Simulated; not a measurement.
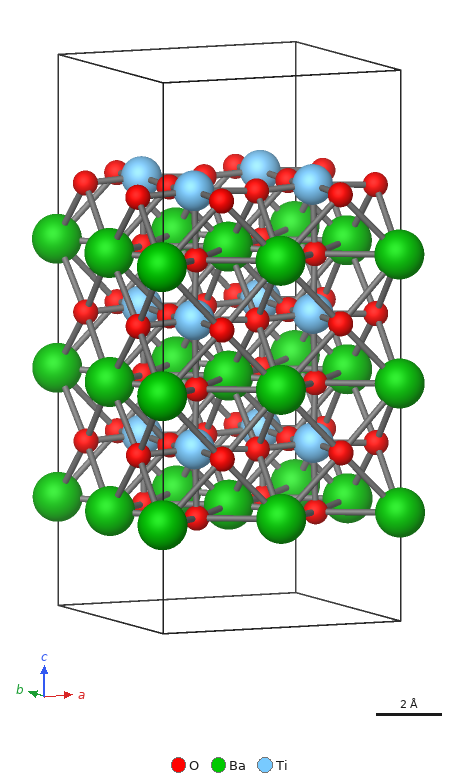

*The input geometry (ball-and-stick view of the 2 × 2 repeat of the cell, with the vacuum cut short, seen slightly off an axis). An atom can appear more than once, as a periodic image.*

Single-point calculation of BaTiO₃ (part 1 of 3)

BaTiO₃ (slab, 15 atoms in the cell), computed with DFT PBE, scalar-relativistic, plane waves, PAW, no spin polarisation.

The structure derives from an entry of the Crystallography Open Database. It belongs to a series of runs on one base structure; here: field: 0.6. Figures and captions count atoms from 1; the log counts them from 0 in places.

## The input
```yaml
crystal:
  lattice:
    - [4.0597679931, 0.0, 0.0]
    - [0.021520673, 4.0597109526, 0.0]
    - [0.0, 0.0, 25.3172759947]
  atoms:
    - { symbol: O, position: [0.5064503593, 0.5064503593, 0.2962404013] }
    - { symbol: Ba, position: [0.9897463489, 0.9897463489, 0.3005994268] }
    - { symbol: O, position: [0.5037578364, 0.0143814161, 0.3781194834] }
    - { symbol: O, position: [0.0143814161, 0.5037578364, 0.3781194834] }
    - { symbol: Ti, position: [0.472801794, 0.472801794, 0.3830572835] }
    - { symbol: O, position: [0.50117735, 0.50117735, 0.4565915589] }
    - { symbol: Ba, position: [0.9844733397, 0.9844733397, 0.4609505844] }
    - { symbol: O, position: [0.4984848271, 0.0091084068, 0.538470641] }
    - { symbol: O, position: [0.0091084068, 0.4984848271, 0.538470641] }
    - { symbol: Ti, position: [0.4675287847, 0.4675287847, 0.5434084411] }
    - { symbol: O, position: [0.4959043407, 0.4959043407, 0.6169427165] }
    - { symbol: Ba, position: [0.9792003304, 0.9792003304, 0.621301742] }
    - { symbol: O, position: [0.4932118179, 0.0038353975, 0.6988217986] }
    - { symbol: O, position: [0.0038353975, 0.4932118179, 0.6988217986] }
    - { symbol: Ti, position: [0.4622557755, 0.4622557755, 0.7037595987] }
basis:
  ecutwfc: 420
kpoints:
  mp_grid: { grid: [7, 7, 1] }
hamiltonian:
  xc: pbe
scf:
  occupations: { method: gaussian, width: 0.05 }
  max_iter: 56
output:
  forces: true
  stress: true
  eigenvalues: true
efield:
  axis: 3
  dipole_correction: true
  ramp_width: 0.04
  amplitude: 0.6
```

Hardware: 2 threads of Arm Neoverse V1, 24 GiB of memory available, shared host.

Run as:
```bash
dft run input.yaml --threads 2 --pin off --max-ram 5120MiB --backend cpu --events-out ev --progress --plain --runs-dir out
```

## What the program printed
```
Engine: dft, aarch64-unknown-linux-gnu
Pseudopotentials: kind: paw
Pseudopotential: O, paw, valence charge 6, recommended cutoff 420 eV (normal), O.paw
Pseudopotential: Ba, paw, valence charge 10, recommended cutoff 420 eV (normal), Ba.paw
Pseudopotential: Ti, paw, valence charge 12, recommended cutoff 420 eV (normal), Ti.paw
Functional definition: PBE
  parameter kappa = 0.804
  parameter beta = 0.06672455060314922
  exchange = pbe_x(kappa = kappa, mu = beta*pi^2/3)
  correlation = pbe_c(beta = beta)
Crystal: 15 atoms, lattice volume = 417.266 Å³
Basis set: ecut = 420 eV, 8145 PW (Γ), exchange–correlation on 60×60×360 points (8 copies of the dense FFT grid, shifted against one another)
Bands: 75, of which v1, the nominal top of the filled ones, is band 60 counted from 1 (59 counted from 0)
Symmetry: 2 space group operations
Space group: Cm (ITA 8), of the structure as read, at distance tolerance 7.5e-5 Å
k-points: 16 of 49 (time reversal used)
Non-local potential: O, projectors of the file, l = 0: 2, l = 1: 2, l = 2: 1
Non-local potential: Ba, projectors of the file, l = 0: 3, l = 1: 2, l = 2: 2, l = 3: 2
Non-local potential: Ti, projectors of the file, l = 0: 3, l = 1: 2, l = 2: 3, l = 3: 1
PAW form: soft (Blöchl's): semilocal exchange-correlation on the pseudo side does not see the compensation charge
PAW one-centre angular grid: O, 110 points (default); XC on 64 Gauss nodes
PAW one-centre angular grid: Ba, 194 points (default); XC on 64 Gauss nodes
PAW one-centre angular grid: Ti, 590 points (default); XC on 64 Gauss nodes
Initial density: superposition of atomic densities (neutral atoms: chi_scale 0, normalization atom, screened)
Initial wavefunctions: pseudopotential atomic-orbital guess
Functional: x = pbe(κ = 0.804, μ = 0.2195149727645171), c = pbe(β = 0.06672455060314922)
```

The PBE single point behind this (15 atoms in its input) needed 1.7 min of wall time on 2 threads of Arm Neoverse V1. The machine was shared with other jobs. The program was a development build.
